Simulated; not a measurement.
Start from this file.

Space group Pnma (No. 62). a = 11.194 Å, b = 3.880 Å, c = 4.534 Å, α = 90.00°, β = 90.00°, γ = 90.00°
```json
{"atom": "Ge", "site": "4c", "symmetry": ".m.", "x": "0.1267", "y": "0.2500", "z": "0.1207"}
{"atom": "Se", "site": "4c", "symmetry": ".m.", "x": "0.8526", "y": "0.2500", "z": "0.4993"}
```

Q: What does this file describe?

A: Its composition is GeSe. Its lattice is primitive orthorhombic, its space group Pnma (No. 62). The cell has 8 atoms, namely 4 Ge, 4 Se. About every Ge there are three Se in a trigonal pyramidal arrangement at 2.59 to 2.60 Å. The coordination shell of Se holds three Ge in a trigonal pyramidal arrangement at 2.59 to 2.60 Å. The contacts within bonding distance build GeSe layers parallel to (100).

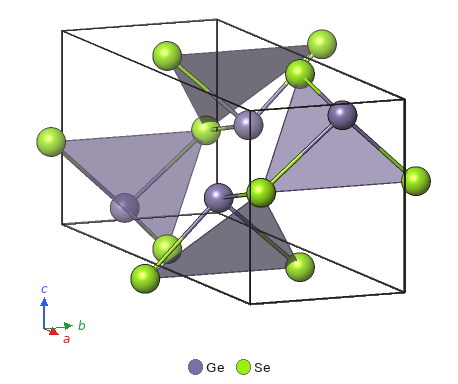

The figure gives a polyhedral picture of the atoms, viewed slightly off an axis. Lines trace the edges of the conventional unit cell. A few atoms beyond the faces are included.

The model was built from a structure listed in the Materials Project. Earlier steps of the study, as a rule a relaxation of our own, may have changed the cell and positions, so they can lie some per cent off the listed ones. It went into a calculation with the program.

Timing: a run of the calculation behind this (8 atoms in its input) needed 74 s of wall time on 4 threads of Arm Neoverse V1, with a peak memory of 0.98 GiB. Launch command: `dft run input.yaml --threads 4 --pin off --max-ram 10240MiB --backend cpu --events-out ev --progress --plain --runs-dir out`. The host was shared, and the program was a development build.
